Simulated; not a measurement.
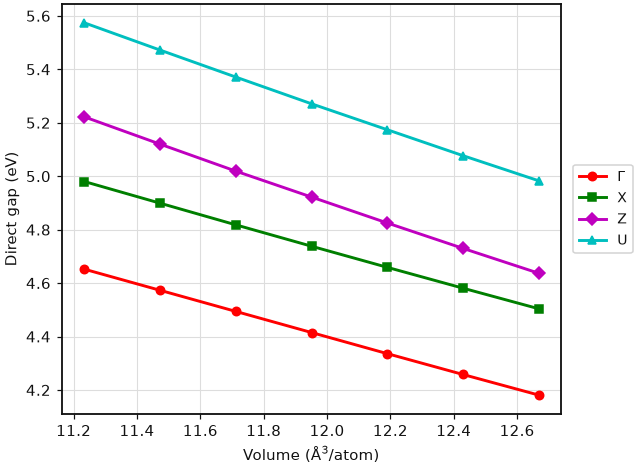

Direct gap at each named k point. In reduced coordinates of the cell that was run, X is (0, 0.5, 0), Z is (0.5, 0, 0) and U is (0.5, 0.5, 0).

System: ZrO₂, space group Pnma, 12 atoms in the cell. The cell is scaled at fixed shape and fractional positions. At 11.95 Å³/atom, a = 7.67 Å, b = 3.45 Å, c = 5.43 Å, α = 90.00°, β = 90.00°, γ = 90.00°. Level of theory: PBE, built-in PAW, no spin polarisation, no spin-orbit coupling, 4×8×5 k mesh, 420 eV cutoff.

How does each gap move from 11.23 Å³/atom to 12.67 Å³/atom?

Γ falls by 0.47 eV, X falls by 0.48 eV, Z falls by 0.58 eV and U falls by 0.59 eV.

What are the deformation potentials dE/d ln V?

Straight lines against ln V have slopes of −3.9 eV at Γ, −4.0 eV at X, −4.9 eV at Z and −4.9 eV at U.

The values:
```
       volume  Γ (eV)  X (eV)  Z (eV)  U (eV)
11.23 Å³/atom    4.65    4.98    5.22    5.57
11.47 Å³/atom    4.57    4.90    5.12    5.47
11.71 Å³/atom    4.49    4.82    5.02    5.37
11.95 Å³/atom    4.42    4.74    4.92    5.27
12.19 Å³/atom    4.34    4.66    4.82    5.17
12.43 Å³/atom    4.26    4.58    4.73    5.08
12.67 Å³/atom    4.18    4.50    4.64    4.98
```

The smallest gap over all k points computed is 4.37, 4.29, 4.22, 4.15, 4.07, 4.00 and 3.93 eV in turn; it lies up to 0.28 eV under the lowest value plotted. LDA, GGA and most meta-GGA functionals understate gaps. The usual form of ZrO2 is monoclinic. A mesh with an odd division misses points of the zone boundary, where a smaller gap can lie.

Time and hardware: 7 timed runs behind this (PBE single point; inputs of 12 atoms) took 4.9 to 7.6 s of wall time each (median 6.6 s), on 4 threads of Arm Neoverse V2. Launch command: `dft run input.yaml --threads 4 --pin off --max-ram 11264MiB --backend cpu --events-out ev --progress --plain --runs-dir out`. The hosts were shared, and the program was a development build.
